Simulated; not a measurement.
# Geometry relaxation, with input and output: Al$_{16}$O$_{23}$ (charge +2) (part 1 of 4)

System: Al$_{16}$O$_{23}$ (defect cell, 39 atoms in the cell, total charge +2).
Method: DFT PBE, scalar-relativistic, plane waves, PAW, spin-polarised.

The structure derives from a Materials Project entry. It belongs to a series of runs on one base structure; here: V_O, charge +2, atoms relaxed at the host's cell.

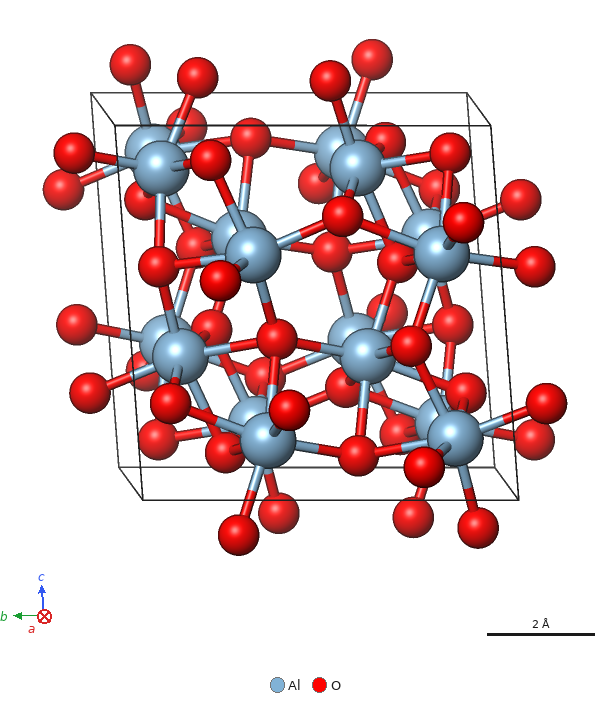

*The starting structure (ball-and-stick view of the cell of the calculation, seen at an oblique angle; bonded neighbours outside the cell are drawn too).*

Near neighbours in the crystal (not all of them lie inside the picture): Al has 6 O at 1.85 to 2.03 Å; Al has 5 O at 1.80 to 1.99 Å; O has 4 Al at 1.80 to 2.03 Å.

**Summary**

- outcome: converged
- electrons treated: 184
- free energy: −21726.9145 eV
- Fermi energy: 8.940 eV
- gap on the k-point mesh: 3.75 eV
- net moment of the cell: 0.00 μB
- integrated absolute moment: 0.00 μB
- final volume: 350.43 Å³
- largest force (length of the vector) at the end: 0.011 eV/Å
- hardware: 8 threads of Arm Neoverse V1, 24 GiB of memory available, shared host
- wall time: 45 s (CPU time 5.5 min)
- peak memory: 1.8 GiB

**Notes**

The program warns: starting moments were lost or changed.

**Input file**
```yaml
crystal:
  lattice:
    - [-4.8085976127, -2.7762451261, 4.374911747]
    - [4.8085976127, -2.7762451261, 4.374911747]
    - [0.0, 5.5524902522, 4.374911747]
  atoms:
    - { symbol: Al, position: [0.145207765, 0.1480793173, 0.1527238109] }
    - { symbol: Al, position: [0.6475659905, 0.6465267095, 0.1463644564] }
    - { symbol: Al, position: [0.6481551087, 0.1486119602, 0.6460143093] }
    - { symbol: Al, position: [0.1328691186, 0.6502358978, 0.6429288948], spin: 0.5 }
    - { symbol: Al, position: [0.3535144619, 0.3524771978, 0.3528638768] }
    - { symbol: Al, position: [0.8519662196, 0.8548447675, 0.3464964321] }
    - { symbol: Al, position: [0.8514314579, 0.351893505, 0.8532174588] }
    - { symbol: Al, position: [0.3490065814, 0.8651122256, 0.8541590906], spin: 0.5 }
    - { symbol: Al, position: [0.6613250631, 0.6530449112, 0.6414852654], spin: 0.5 }
    - { symbol: Al, position: [0.1452797998, 0.1474833923, 0.6446127543] }
    - { symbol: Al, position: [0.1487494995, 0.6465768078, 0.14645383] }
    - { symbol: Al, position: [0.6467247574, 0.149137863, 0.1486524806] }
    - { symbol: Al, position: [0.8525617151, 0.8547720655, 0.8546183829] }
    - { symbol: Al, position: [0.3468653534, 0.3421331866, 0.8563902889], spin: 0.5 }
    - { symbol: Al, position: [0.3534633307, 0.851288627, 0.3527699028] }
    - { symbol: Al, position: [0.8509118534, 0.3533150204, 0.3505768813] }
    - { symbol: O, position: [0.902529134, 0.0975195671, 0.7496156149] }
    - { symbol: O, position: [0.9038556814, 0.5977342808, 0.2484571469] }
    - { symbol: O, position: [0.4023112401, 0.0961882937, 0.2507711698] }
    - { symbol: O, position: [0.4022297682, 0.2514245235, 0.5994228682] }
    - { symbol: O, position: [0.900417427, 0.7555836105, 0.5943131233] }
    - { symbol: O, position: [0.902429466, 0.2505147908, 0.096726606] }
    - { symbol: O, position: [0.4033124542, 0.7471888184, 0.0918927449] }
    - { symbol: O, position: [0.5966429948, 0.7491437714, 0.4022751626] }
    - { symbol: O, position: [0.0964205446, 0.2500613842, 0.4030822297] }
    - { symbol: O, position: [0.1034994454, 0.7462388034, 0.8981564178] }
    - { symbol: O, position: [0.5952095853, 0.2498209364, 0.9022622356] }
    - { symbol: O, position: [0.7502285747, 0.4048379415, 0.5969714471] }
    - { symbol: O, position: [0.2538044457, 0.8965399389, 0.6010712428] }
    - { symbol: O, position: [0.2509027366, 0.4034006869, 0.0969569985] }
    - { symbol: O, position: [0.7499764998, 0.9036306133, 0.0961515428] }
    - { symbol: O, position: [0.2528520309, 0.5967308901, 0.4073336568] }
    - { symbol: O, position: [0.7495358206, 0.0976233323, 0.402505164] }
    - { symbol: O, position: [0.7486174486, 0.5978230885, 0.8998013089] }
    - { symbol: O, position: [0.244461824, 0.0996319665, 0.9049086797] }
    - { symbol: O, position: [0.5967621318, 0.4032843229, 0.2496141184] }
    - { symbol: O, position: [0.0985924984, 0.9014530022, 0.2496118031] }
    - { symbol: O, position: [0.099501451, 0.4063405872, 0.7490525985] }
    - { symbol: O, position: [0.5937035727, 0.900541755, 0.7501752729] }
  host:
    lattice:
      - [2.4042988063, 1.3881225631, 4.374911747]
      - [-2.4042988063, 1.3881225631, 4.374911747]
      - [0.0, -2.7762451261, 4.374911747]
    atoms:
      - { symbol: Al, position: [0.1478748935, 0.1478748935, 0.1478748935] }
      - { symbol: Al, position: [0.3521251065, 0.3521251065, 0.3521251065] }
      - { symbol: Al, position: [0.6478748935, 0.6478748935, 0.6478748935] }
      - { symbol: Al, position: [0.8521251065, 0.8521251065, 0.8521251065] }
      - { symbol: O, position: [0.9438371958, 0.5561628042, 0.25] }
      - { symbol: O, position: [0.4438371958, 0.75, 0.0561628042] }
      - { symbol: O, position: [0.5561628042, 0.25, 0.9438371958] }
      - { symbol: O, position: [0.25, 0.9438371958, 0.5561628042] }
      - { symbol: O, position: [0.75, 0.0561628042, 0.4438371958] }
      - { symbol: O, position: [0.0561628042, 0.4438371958, 0.75] }
total_charge: 2
basis:
  ecutwfc: 420
  xc_grid: 2
kpoints:
  mp_grid: { grid: [2, 2, 2], shift: [0.5, 0.5, 0.5] }
hamiltonian:
  xc: pbe
scf:
  occupations: { method: gaussian, width: 0.02 }
  lower_state_search: "off"
output:
  forces: true
  stress: false
  eigenvalues: true
  populations: true
  charged_corrections:
    defect_position: [0.4030814, 0.5969186, 0.75]
    epsilon: [[10.177, 0.0, 0.0], [0.0, 10.177, 0.0], [0.0, 0.0, 12.532]]
  write_density: true
  write_potential: true
  elf: true
  volumetric_format: npy
magnetization:
  spin_polarized: true
relax:
  adjacent_minimum: "off"
  f_tol: 0.03
  max_steps: 40
```

Command:
```bash
dft run input.yaml --threads 8 --pin off --max-ram 16384MiB --backend cpu --events-out ev --progress --plain --runs-dir out
```

**The program's output**
```
Engine: dft, aarch64-unknown-linux-gnu
Pseudopotentials: kind: paw
Pseudopotential: Al, paw, valence charge 3, recommended cutoff 420 eV (normal), Al.paw
Pseudopotential: O, paw, valence charge 6, recommended cutoff 420 eV (normal), O.paw
Functional definition: PBE
  parameter kappa = 0.804
  parameter beta = 0.06672455060314922
  exchange = pbe_x(kappa = kappa, mu = beta*pi^2/3)
  correlation = pbe_c(beta = beta)
Crystal: 39 atoms, lattice volume = 350.426 Å³
Basis set: ecut = 420 eV, 6831 PW (Γ), exchange–correlation on 96×96×96 points (8 copies of the dense FFT grid, shifted against one another)
Bands: 132, of which v1, the nominal top of the filled ones, is band 92 counted from 1 (91 counted from 0)
Symmetry: 1 space group operations
Space group: P1 (ITA 1), of the structure as read, at distance tolerance 7.1e-5 Å
Magnetic group: BNS 1.1 (UNI 1), of the structure as read, at distance tolerance 7.1e-5 Å
k-points: 4 of 8 (time reversal used)
Non-local potential: Al, projectors of the file, l = 0: 2, l = 1: 2, l = 2: 1
Non-local potential: O, projectors of the file, l = 0: 2, l = 1: 2, l = 2: 1
PAW form: soft (Blöchl's): semilocal exchange-correlation on the pseudo side does not see the compensation charge
PAW one-centre angular grid: Al, 110 points (default); XC on 64 Gauss nodes
PAW one-centre angular grid: O, 110 points (default); XC on 64 Gauss nodes
Initial density: superposition of atomic densities (chi_scale 0.1, normalization cell, long waves kept (reshape's long-wave potential 0.13 eV rms))
Starting moments: Σ|m| = 2 μB on 4 of 39 sites
Initial wavefunctions: pseudopotential atomic-orbital guess
Functional: x = pbe(κ = 0.804, μ = 0.2195149727645171), c = pbe(β = 0.06672455060314922)
SCF iter   1: F=—  HF=-21748.214060 eV  |F-HF|=—  |Δ(HF+E_count)|=         —  Δρ=7.35e-2 (↑7.27e-2 ↓7.35e-2)  dr2=7.53e1  dr2_m=7.46e-2  M=0.000 μB ∫|m|=0.314 μB  β_m=0.30  ethr=3.10e-3  ⟨swp⟩=6.8  Hψ=4641  notcnv=0  defer=115
preconditioner: auto → Resta (q_TF=auto, 2.451 Å⁻¹)  ε∞=3.2  [insulator: Δε(μ)=5.324 eV  Ē_g=18.041 eV  σ=0.020 eV  W_gap=1.00  n_scr=86 (ndim 8)  ℏωp=26.9 eV  f_vac=0.000  D(μ)=0.00/eV (n_scr^D=0)  ε∞_Penn≈3.2]
spin=Collinear: Resta preconditioning applied to the charge; magnetization (m = ρ↑ − ρ↓) channel mixes plain (no charge-response kernel on spin).
SCF iter   2: F=—  HF=-21730.542647 eV  |F-HF|=—  |Δ(HF+E_count)|=    1.77e1  Δρ=3.24e-2 (↑3.22e-2 ↓3.24e-2)  dr2=1.70e1  dr2_m=3.65e-2  M=0.000 μB ∫|m|=0.283 μB  β_m=0.30  ethr=3.10e-3  ⟨swp⟩=3.0  Hψ=2012  notcnv=0  defer=286
SCF iter   3: F=—  HF=-21726.432518 eV  |F-HF|=—  |Δ(HF+E_count)|=    4.11e0  Δρ=1.74e-2 (↑1.74e-2 ↓1.73e-2)  dr2=2.13e0  dr2_m=1.76e-2  M=0.000 μB ∫|m|=0.253 μB  β_m=0.30  ethr=3.10e-3  ⟨swp⟩=3.4  Hψ=1572  notcnv=0  defer=286
SCF iter   4: F=—  HF=-21726.141591 eV  |F-HF|=—  |Δ(HF+E_count)|=   2.91e-1  Δρ=3.08e-3 (↑2.71e-3 ↓3.08e-3)  dr2=5.30e-2  dr2_m=8.20e-3  M=0.000 μB ∫|m|=0.203 μB  β_m=0.30  ethr=1.15e-3  ⟨swp⟩=3.5  Hψ=1272  notcnv=0  defer=280
SCF iter   5: F=—  HF=-21726.165172 eV  |F-HF|=—  |Δ(HF+E_count)|=   2.36e-2  Δρ=1.88e-3 (↑1.60e-3 ↓1.88e-3)  dr2=1.38e-2  dr2_m=4.29e-3  M=0.000 μB ∫|m|=0.161 μB  β_m=0.30  ethr=2.88e-5  ⟨swp⟩=3.0  Hψ=1286  notcnv=0  defer=280
SCF iter   6: F=—  HF=-21726.178303 eV  |F-HF|=—  |Δ(HF+E_count)|=   1.31e-2  Δρ=1.03e-3 (↑9.47e-4 ↓1.03e-3)  dr2=1.85e-3  dr2_m=2.37e-3  M=0.000 μB ∫|m|=0.125 μB  β_m=0.30  ethr=7.50e-6  ⟨swp⟩=2.0  Hψ=1610  notcnv=0  defer=280
Mixer restart at iter 6: flushing history
spin-set hold released at iteration 6 (site moments contracting): the magnetisation degrees of freedom join the quasi-Newton model from the next iteration; the mixer history was flushed
SCF iter   7: F=—  HF=-21726.181968 eV  |F-HF|=—  |Δ(HF+E_count)|=   3.66e-3  Δρ=7.70e-4 (↑7.13e-4 ↓7.70e-4)  dr2=1.03e-3  dr2_m=1.35e-3  M=0.000 μB ∫|m|=0.099 μB  β_m=0.65  ethr=1.00e-6  ⟨swp⟩=2.5  Hψ=1411  notcnv=0  defer=280
SCF iter   8: F=—  HF=-21726.187258 eV  |F-HF|=—  |Δ(HF+E_count)|=   5.29e-3  Δρ=2.15e-4 (↑1.63e-4 ↓2.15e-4)  dr2=1.38e-4  dr2_m=8.05e-5  M=0.000 μB ∫|m|=0.018 μB  β_m=0.69  ethr=5.57e-7  ⟨swp⟩=2.0  Hψ=1552  notcnv=0  defer=280
SCF iter   9: F=—  HF=-21726.187372 eV  |F-HF|=—  |Δ(HF+E_count)|=   1.14e-4  Δρ=9.44e-5 (↑9.44e-5 ↓7.27e-5)  dr2=2.51e-5  dr2_m=1.69e-5  M=0.000 μB ∫|m|=0.005 μB  β_m=0.80  ethr=7.48e-8  ⟨swp⟩=2.0  Hψ=1512  notcnv=0  defer=280
iter 10 did not close the SCF: its close was put off for a magnetic moment that had not settled (scf_convergence_deferred on its scf_iter line)
SCF iter  10: F=-21726.187386 eV  HF=-21726.187386 eV  |F-HF|=2.37e-7  |Δ(HF+E_count)|=   1.36e-5  Δρ=2.12e-5 (↑2.12e-5 ↓1.58e-5)  dr2=2.12e-6  dr2_m=6.31e-7  M=0.000 μB ∫|m|=0.001 μB  β_m=0.75  ethr=1.22e-8  ⟨swp⟩=22.6  Hψ=10873  notcnv=0
SCF iter  11: F=-21726.187386 eV  HF=-21726.187387 eV  |F-HF|=1.70e-7  |Δ(HF+E_count)|=   7.95e-7  Δρ=6.38e-6 (↑6.35e-6 ↓6.38e-6)  dr2=4.07e-7  dr2_m=1.89e-8  M=0.000 μB ∫|m|=0.000 μB  ethr=1.15e-9  ⟨swp⟩=7.5  Hψ=6626  notcnv=0
WARN: the starting moments were not kept: the SCF closed with an absolute magnetisation of 3.2e-4 μB, where they sum to 2 μB in size (4 sites). That is at most 0.1 of that sum. Measured as dr2_m measures the in/out step, that magnetisation stands 3.4e-9 eV from none, at or under the dr2_threshold of 2.3e-5 eV: it is no larger than a step whose dr2_m would equal this threshold. The system may hold no moment; this SCF shows only that its start led to no more than that. To try another start: raise the starting moments (crystal.atoms[].spin, magnetization.per_species, magnetization.initial_magnetization, or on a non-collinear deck that types none of these the spinor_matrix: blocks that start its atoms; where the total moment is fixed, keep their sum and leave initial_magnetization as it is; typed ones take the place of any that the run laid by itself, positive ones on a crystal's lanthanoids without a Hubbard term where scf.initial_density.shell_occupations: [] is typed) or, if the notice of its spin-set hold's release reads "site moments contracting" or "site moments show no strong build", lengthen the hold (scf.mixing.spin_hold: { on: { confirm: 4 } }). Each may lead to a state that holds a moment. A second SCF, from the converged charge density, with the starting moments and any scf.initial_density.shell_occupations laid on it anew, would have followed, and was not run: the deck does not ask for one (magnetization.retry_lost_moments is false, the default). To let it run, set magnetization.retry_lost_moments: true and run the deck again, where that key's refused combinations let it; where memory then withholds it, that run's warning says so.
SCF 1 converged in 11 iterations: F = -21726.187386 eV  dr2 = 4.07e-7
  greatest PAW one-centre occupation: 0.859 electrons in one spin orbital (limit 2), on the O atom at site 19 (counted from 0), in its partial waves of l = 0
relax step   1: F+E_penalty+E_count = -21726.18738640 eV  Δ(F+E_penalty+E_count) = +0.000e0 eV  max|allowed force component| = 2.113e0 eV/Å  Δτ_max = 0.0000 Å  (11 SCF iters, dr2 threshold 2.25e-5 eV, accepted)
Initial density: handed on by an earlier stage of this run
Starting moments: Σ|m| = 2 μB on 4 of 39 sites; this step starts from the density that it was given
Initial wavefunctions: those handed on with the density
iter 1 solved again at ethr=3.90e-5 eV; its pass at ethr=3.10e-3 eV (dr2=7.17e-2 eV) is discarded
SCF iter   1: F=—  HF=-21726.782401 eV  |F-HF|=—  |Δ(HF+E_count)|=         —  Δρ=2.66e-3 (↑2.66e-3 ↓2.56e-3)  dr2=7.22e-2  dr2_m=3.17e-4  M=0.000 μB ∫|m|=0.031 μB  β_m=0.30  ethr=3.90e-5  ⟨swp⟩=1.2  Hψ=3713  notcnv=0  defer=282
preconditioner: auto → Resta (q_TF=auto, 2.451 Å⁻¹)  ε∞=3.6  [insulator: Δε(μ)=2.980 eV  Ē_g=16.828 eV  σ=0.020 eV  W_gap=1.00  n_scr=86 (ndim 8)  ℏωp=26.9 eV  f_vac=0.002  D(μ)=0.00/eV (n_scr^D=0)  ε∞_Penn≈3.6]
spin=Collinear: Resta preconditioning applied to the charge; magnetization (m = ρ↑ − ρ↓) channel mixes plain (no charge-response kernel on spin).
SCF iter   2: F=—  HF=-21726.770409 eV  |F-HF|=—  |Δ(HF+E_count)|=   1.20e-2  Δρ=1.80e-3 (↑1.80e-3 ↓1.72e-3)  dr2=3.42e-2  dr2_m=1.67e-4  M=0.000 μB ∫|m|=0.024 μB  β_m=0.60  ethr=3.90e-5  ⟨swp⟩=2.0  Hψ=812  notcnv=0  defer=282
SCF iter   3: F=—  HF=-21726.761923 eV  |F-HF|=—  |Δ(HF+E_count)|=   8.49e-3  Δρ=3.47e-4 (↑3.47e-4 ↓3.40e-4)  dr2=1.44e-3  dr2_m=7.84e-6  M=0.000 μB ∫|m|=0.007 μB  β_m=0.62  ethr=1.86e-5  ⟨swp⟩=2.2  Hψ=1462  notcnv=0  defer=282
SCF iter   4: F=—  HF=-21726.761825 eV  |F-HF|=—  |Δ(HF+E_count)|=   9.86e-5  Δρ=1.15e-4 (↑1.15e-4 ↓1.07e-4)  dr2=1.33e-4  dr2_m=1.88e-6  M=0.000 μB ∫|m|=0.003 μB  β_m=0.79  ethr=7.83e-7  ⟨swp⟩=2.0  Hψ=1397  notcnv=0  defer=282
SCF iter   5: F=-21726.761836 eV  HF=-21726.761841 eV  |F-HF|=4.92e-6  |Δ(HF+E_count)|=   1.60e-5  Δρ=3.31e-5 (↑3.31e-5 ↓3.23e-5)  dr2=1.08e-5  dr2_m=8.95e-8  M=0.000 μB ∫|m|=0.000 μB  ethr=5.43e-8  ⟨swp⟩=20.1  Hψ=9565  notcnv=0
the starting moments were not kept: the SCF closed with an absolute magnetisation of 4.5e-4 μB, where they sum to 2 μB in size (4 sites). That is at most 0.1 of that sum. Measured as dr2_m measures the in/out step, that magnetisation stands 1.2e-8 eV from none, at or under the dr2_threshold of 1.0e-4 eV: it is no larger than a step whose dr2_m would equal this threshold.
SCF 2 converged in 5 iterations: F = -21726.761836 eV  dr2 = 1.08e-5
  greatest PAW one-centre occupation: 0.861 electrons in one spin orbital (limit 2), on the O atom at site 20 (counted from 0), in its partial waves of l = 0
relax step   2: F+E_penalty+E_count = -21726.76183592 eV  Δ(F+E_penalty+E_count) = -5.744e-1 eV  max|allowed force component| = 8.496e-1 eV/Å  Δτ_max = 0.1024 Å  (5 SCF iters, dr2 threshold 1.00e-4 eV, accepted)
SCF iter   1: F=—  HF=-21726.930668 eV  |F-HF|=—  |Δ(HF+E_count)|=         —  Δρ=2.04e-3 (↑2.04e-3 ↓2.04e-3)  dr2=5.99e-2  dr2_m=1.51e-4  M=0.000 μB ∫|m|=0.020 μB  β_m=0.30  ethr=2.28e-4  ⟨swp⟩=4.0  Hψ=2544  notcnv=0  defer=280
preconditioner: auto → Resta (q_TF=auto, 2.451 Å⁻¹)  ε∞=3.6  [insulator: Δε(μ)=3.702 eV  Ē_g=16.847 eV  σ=0.020 eV  W_gap=1.00  n_scr=86 (ndim 8)  ℏωp=26.9 eV  f_vac=0.005  D(μ)=0.00/eV (n_scr^D=0)  ε∞_Penn≈3.6]
spin=Collinear: Resta preconditioning applied to the charge; magnetization (m = ρ↑ − ρ↓) channel mixes plain (no charge-response kernel on spin).
SCF iter   2: F=—  HF=-21726.919226 eV  |F-HF|=—  |Δ(HF+E_count)|=   1.14e-2  Δρ=1.38e-3 (↑1.38e-3 ↓1.37e-3)  dr2=2.68e-2  dr2_m=7.95e-5  M=0.000 μB ∫|m|=0.016 μB  β_m=0.58  ethr=3.26e-5  ⟨swp⟩=2.0  Hψ=1250  notcnv=0  defer=286
SCF iter   3: F=—  HF=-21726.912697 eV  |F-HF|=—  |Δ(HF+E_count)|=   6.53e-3  Δρ=2.83e-4 (↑2.83e-4 ↓2.78e-4)  dr2=9.06e-4  dr2_m=3.84e-6  M=0.000 μB ∫|m|=0.005 μB  β_m=0.59  ethr=1.45e-5  ⟨swp⟩=2.0  Hψ=1356  notcnv=0  defer=286
SCF iter   4: F=—  HF=-21726.912688 eV  |F-HF|=—  |Δ(HF+E_count)|=   8.84e-6  Δρ=1.14e-4 (↑1.14e-4 ↓1.13e-4)  dr2=1.45e-4  dr2_m=1.06e-6  M=0.000 μB ∫|m|=0.002 μB  β_m=0.77  ethr=4.92e-7  ⟨swp⟩=2.0  Hψ=1498  notcnv=0  defer=286
SCF iter   5: F=-21726.912712 eV  HF=-21726.912721 eV  |F-HF|=9.70e-6  |Δ(HF+E_count)|=   3.29e-5  Δρ=4.40e-5 (↑4.40e-5 ↓4.24e-5)  dr2=2.00e-5  dr2_m=5.82e-8  M=0.000 μB ∫|m|=0.000 μB  ethr=2.45e-8  ⟨swp⟩=17.2  Hψ=9597  notcnv=0
the starting moments were not kept: the SCF closed with an absolute magnetisation of 3.4e-4 μB, where they sum to 2 μB in size (4 sites). That is at most 0.1 of that sum. Measured as dr2_m measures the in/out step, that magnetisation stands 7.7e-9 eV from none, at or under the dr2_threshold of 4.5e-5 eV: it is no larger than a step whose dr2_m would equal this threshold.
SCF 3 converged in 5 iterations: F = -21726.912712 eV  dr2 = 2.00e-5
  greatest PAW one-centre occupation: 0.862 electrons in one spin orbital (limit 2), on the O atom at site 20 (counted from 0), in its partial waves of l = 0
relax step   3: F+E_penalty+E_count = -21726.91271151 eV  Δ(F+E_penalty+E_count) = -1.509e-1 eV  max|allowed force component| = 1.135e-1 eV/Å  Δτ_max = 0.0751 Å  (5 SCF iters, dr2 threshold 4.51e-5 eV, accepted)
SCF iter   1: F=—  HF=-21726.914377 eV  |F-HF|=—  |Δ(HF+E_count)|=         —  Δρ=2.64e-4 (↑2.62e-4 ↓2.64e-4)  dr2=9.24e-4  dr2_m=2.10e-6  M=0.000 μB ∫|m|=0.002 μB  β_m=0.30  ethr=5.01e-6  ⟨swp⟩=3.0  Hψ=2066  notcnv=0  defer=286
preconditioner: auto → Resta (q_TF=auto, 2.451 Å⁻¹)  ε∞=3.6  [insulator: Δε(μ)=3.757 eV  Ē_g=16.841 eV  σ=0.020 eV  W_gap=1.00  n_scr=86 (ndim 8)  ℏωp=26.9 eV  f_vac=0.004  D(μ)=0.00/eV (n_scr^D=0)  ε∞_Penn≈3.6]
spin=Collinear: Resta preconditioning applied to the charge; magnetization (m = ρ↑ − ρ↓) channel mixes plain (no charge-response kernel on spin).
SCF iter   2: F=—  HF=-21726.914216 eV  |F-HF|=—  |Δ(HF+E_count)|=   1.61e-4  Δρ=1.80e-4 (↑1.79e-4 ↓1.80e-4)  dr2=4.29e-4  dr2_m=1.09e-6  M=0.000 μB ∫|m|=0.001 μB  β_m=0.60  ethr=5.02e-7  ⟨swp⟩=1.0  Hψ=1216  notcnv=0  defer=286
SCF iter   3: F=—  HF=-21726.914103 eV  |F-HF|=—  |Δ(HF+E_count)|=   1.13e-4  Δρ=4.00e-5 (↑4.00e-5 ↓3.90e-5)  dr2=1.45e-5  dr2_m=2.92e-8  M=0.000 μB ∫|m|=0.000 μB  β_m=0.59  ethr=2.33e-7  ⟨swp⟩=2.0  Hψ=1320  notcnv=0  defer=286
SCF iter   4: F=—  HF=-21726.914511 eV  |F-HF|=—  |Δ(HF+E_count)|=   4.08e-4  Δρ=1.43e-5 (↑1.41e-5 ↓1.43e-5)  dr2=1.91e-6  dr2_m=7.52e-9  M=0.000 μB ∫|m|=0.000 μB  β_m=0.76  ethr=7.87e-9  ⟨swp⟩=2.0  Hψ=1316  notcnv=0  defer=286
SCF iter   5: F=—  HF=-21726.914511 eV  |F-HF|=—  |Δ(HF+E_count)|=   3.42e-7  Δρ=5.45e-6 (↑5.45e-6 ↓5.30e-6)  dr2=3.04e-7  dr2_m=4.92e-10  M=0.000 μB ∫|m|=0.000 μB  β_m=0.67  ethr=1.04e-9  ⟨swp⟩=2.0  Hψ=1408  notcnv=0  defer=286
SCF iter   6: F=-21726.914511 eV  HF=-21726.914511 eV  |F-HF|=7.03e-9  |Δ(HF+E_count)|=   3.68e-8  Δρ=1.56e-6 (↑1.56e-6 ↓1.46e-6)  dr2=2.16e-8  dr2_m=1.38e-10  M=0.000 μB ∫|m|=0.000 μB  ethr=5.43e-11  ⟨swp⟩=15.2  Hψ=7602  notcnv=0
the starting moments were not kept: the SCF closed with an absolute magnetisation of 1.1e-5 μB, where they sum to 2 μB in size (4 sites). That is at most 0.1 of that sum. Measured as dr2_m measures the in/out step, that magnetisation stands 1.0e-11 eV from none, at or under the dr2_threshold of 1.0e-7 eV: it is no larger than a step whose dr2_m would equal this threshold.
SCF 4 converged in 6 iterations: F = -21726.914511 eV  dr2 = 2.16e-8
relax step   4: F+E_penalty+E_count = -21726.91451135 eV  Δ(F+E_penalty+E_count) = -1.800e-3 eV  max|allowed force component| = 9.843e-3 eV/Å  Δτ_max = 0.0090 Å  (6 SCF iters, accepted)
```
